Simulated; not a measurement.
Ni3Ge (interface cell)

Input

```
crystal:
  lattice:
    - [3.577917211, 0.0, 0.0]
    - [0.0, 5.0599390449, 0.0]
    - [0.0, 0.0, 20.2397561794]
  atoms:
    - { symbol: Ni, position: [0.5, 0.75, 0.0625] }
    - { symbol: Ni, position: [0.5, 0.25, 0.1875] }
    - { symbol: Ni, position: [0.5, 0.25, 0.0625] }
    - { symbol: Ni, position: [0.5, 0.75, 0.1875] }
    - { symbol: Ni, position: [0.0, 0.5, 0.25] }
    - { symbol: Ni, position: [0.0, 0.0, 0.125] }
    - { symbol: Ge, position: [0.0, 0.0, 0.0] }
    - { symbol: Ge, position: [0.0, 0.5, 0.125] }
    - { symbol: Ni, position: [0.5, 0.75, 0.3125] }
    - { symbol: Ni, position: [0.5, 0.25, 0.4375] }
    - { symbol: Ni, position: [0.5, 0.25, 0.3125] }
    - { symbol: Ni, position: [0.5, 0.75, 0.4375] }
    - { symbol: Ge, position: [0.0, 0.5, 0.5] }
    - { symbol: Ni, position: [0.0, 0.0, 0.375] }
    - { symbol: Ge, position: [0.0, 0.0, 0.25] }
    - { symbol: Ge, position: [0.0, 0.5, 0.375] }
    - { symbol: Ni, position: [0.5, 0.75, 0.5625] }
    - { symbol: Ni, position: [0.5, 0.25, 0.6875] }
    - { symbol: Ni, position: [0.5, 0.25, 0.5625] }
    - { symbol: Ni, position: [0.5, 0.75, 0.6875] }
    - { symbol: Ge, position: [0.0, 0.5, 0.75] }
    - { symbol: Ge, position: [0.0, 0.0, 0.625] }
    - { symbol: Ni, position: [0.0, 0.0, 0.5] }
    - { symbol: Ni, position: [0.0, 0.5, 0.625] }
    - { symbol: Ni, position: [0.5, 0.75, 0.8125] }
    - { symbol: Ni, position: [0.5, 0.25, 0.9375] }
    - { symbol: Ni, position: [0.5, 0.25, 0.8125] }
    - { symbol: Ni, position: [0.5, 0.75, 0.9375] }
    - { symbol: Ni, position: [0.0, 0.5, 0.0] }
    - { symbol: Ge, position: [0.0, 0.0, 0.875] }
    - { symbol: Ni, position: [0.0, 0.0, 0.75] }
    - { symbol: Ni, position: [0.0, 0.5, 0.875] }
basis:
  ecutwfc: 420
kpoints:
  mp_grid: { grid: [10, 8, 2] }
hamiltonian:
  xc: pbe
scf:
  occupations: { method: gaussian, width: 0.1 }
output:
  forces: true
  stress: true
  eigenvalues: true
  populations: true
  write_density: true
  write_potential: true
  elf: true
  volumetric_format: npy
relax:
  adjacent_minimum: "off"
  f_tol: 0.02
  max_steps: 45
  cell: { fix: [a, b, alpha, beta, gamma], stress_tol: 0.1 }
```

Run with:

```sh
dft run input.yaml --threads 4 --pin off --max-ram 11264MiB --backend cpu --events-out ev --progress --plain --runs-dir out
```

The fields are those of the relaxed geometry.

Computed without spin polarisation.

All numbers below come from an electronic-structure code, DFT PBE, scalar-relativistic, plane waves, PAW.

Question: What will maps of the valence pseudo-density and electron localisation function show?

Answer: Ni–Ge (2.53 Å): ρ is about 0.33 e/Å³ halfway; the ELF is about 0.35 at the midpoint.

Question: Metal or insulator at this level of theory?

Answer: It has no gap at the Fermi level in this calculation.

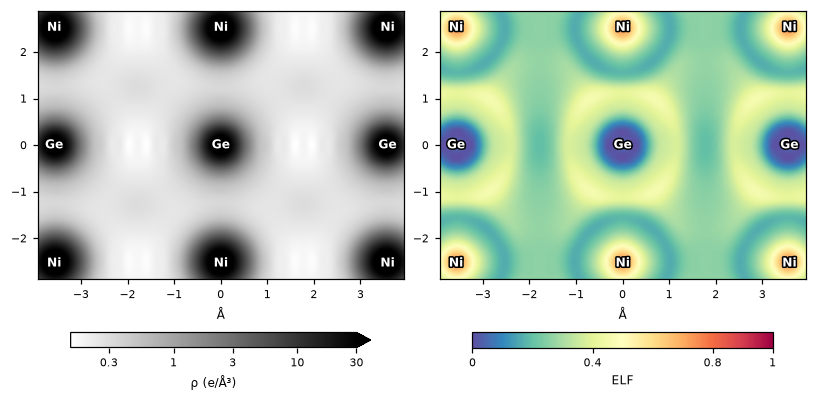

Computed valence pseudo-density and electron localisation function on the (001) plane of the calculation cell, in this order. 

The density is the valence pseudo-density of a PAW calculation; it isn't the true density close to the nuclei.

The PBE cell relaxation behind this (32 atoms in its input) needed 22 min of wall time on 4 threads of Arm Neoverse V2, with a peak memory of 6 GiB. The host was shared, and the program was a development build.
